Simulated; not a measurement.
**Be$_{14}$BC$_{8}$ (cell with a defect): density, localisation and related maps**

```
CELL_PARAMETERS angstrom
0.00000 4.32840 -4.32840
4.32840 4.32840 0.00000
4.32840 0.00000 -4.32840
ATOMIC_POSITIONS crystal
B 0.14368 0.10632 0.14368
Be 0.12823 0.62177 0.12823
Be 0.60798 0.11231 0.14384
Be 0.60798 0.63587 0.14384
Be 0.14384 0.11231 0.60798
Be 0.14384 0.63587 0.60798
Be 0.62344 0.12656 0.62344
Be 0.61009 0.63991 0.61009
Be 0.37764 0.37236 0.37764
Be 0.86915 0.37614 0.37809
Be 0.86915 0.87662 0.37809
Be 0.37809 0.37614 0.86915
Be 0.37809 0.87662 0.86915
Be 0.87223 0.37777 0.87223
Be 0.87238 0.87762 0.87238
C 0.49876 0.50060 0.00004
C 0.48622 0.00803 0.99772
C 0.00399 0.49004 0.00399
C 0.00399 0.00198 0.00399
C 0.50423 0.48691 0.50423
C 0.50423 0.00464 0.50423
C 0.00004 0.50060 0.49876
C 0.99772 0.00803 0.48622
```

Spin-polarised.

These are results of an electronic-structure code, DFT PBE, scalar-relativistic, plane waves, PAW, not measurements.

The density is the valence pseudo-density of a PAW calculation; it isn't the true density close to the nuclei.

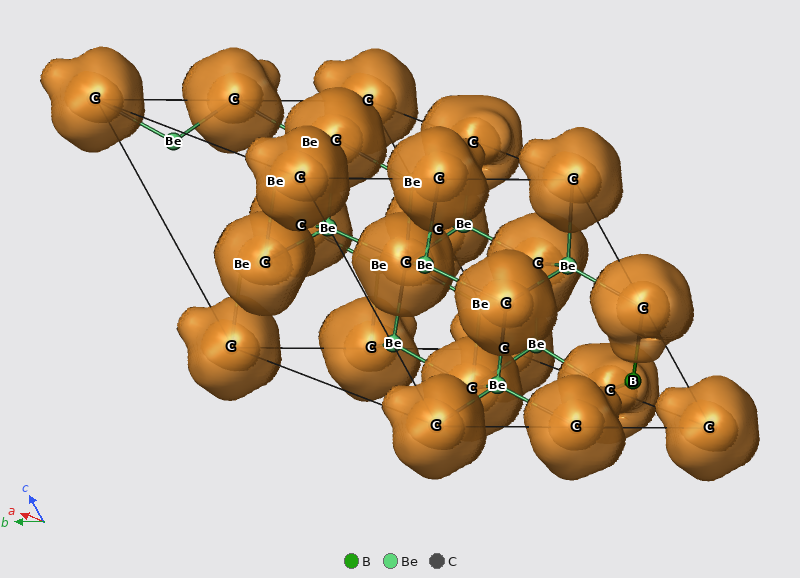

Figure 1. Isosurface of the electron localisation function at 0.7 (orange), seen at an oblique angle. Only the valence region is drawn (cores and ρ < 0.01 e/Å³ removed). Sticks mark near contacts.

### Identify the bonds, lone pairs and shells in this picture.

The ELF exceeds this value in two regions on C in which the atom's valence shell and bonds are merged and six regions wrapped around C (the valence shell of each), counted in one cell of 23 atoms. Regions shared between cells count once.


B–C (1.72 Å): the ELF peaks at about 0.90 between the atoms. Be–C (1.80 Å): the ELF peaks at about 0.85 in the valence shell of C, 0.8 Å from its nucleus, and is about 0.85 at the midpoint.

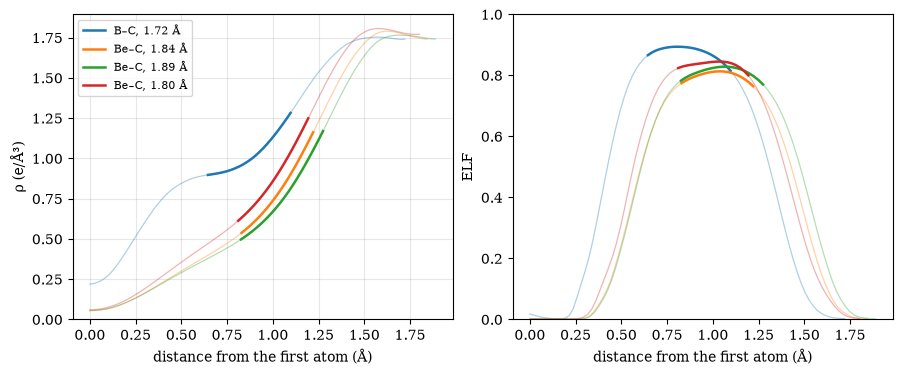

Figure 2. Valence electron density and ELF along straight lines between neighbouring atoms. Thin, pale parts lie inside the atomic spheres.

### What can be read from the curves?

B–C (1.72 Å): ρ is about 0.98 e/Å³ halfway; the ELF peaks at about 0.90 between the atoms.
Be–C (1.84 Å): the density is about 0.63 e/Å³ at the midpoint; the ELF peaks at about 0.80 in the valence shell of C, 0.8 Å from its nucleus, and is about 0.80 at the midpoint.
Be–C (1.89 Å): ρ is about 0.6 e/Å³ halfway; the ELF peaks at about 0.85 in the valence shell of C, 0.8 Å from its nucleus, and is about 0.80 at the midpoint.
Be–C (1.80 Å): ρ is about 0.71 e/Å³ halfway; the ELF peaks at about 0.85 in the valence shell of C, 0.8 Å from its nucleus, and is about 0.85 at the midpoint.

### Metal or insulator at this level of theory?

It has no gap at the Fermi level in this calculation.

Cost: the PBE relaxation behind this (23 atoms in its input) took 32 s of wall time on 4 threads of Arm Neoverse V1, with a peak memory of 0.57 GiB. Launch command: `dft run input.yaml --threads 4 --pin off --max-ram 8192MiB --backend cpu --events-out ev --progress --plain --runs-dir out`. The host was shared, and the program was a development build.
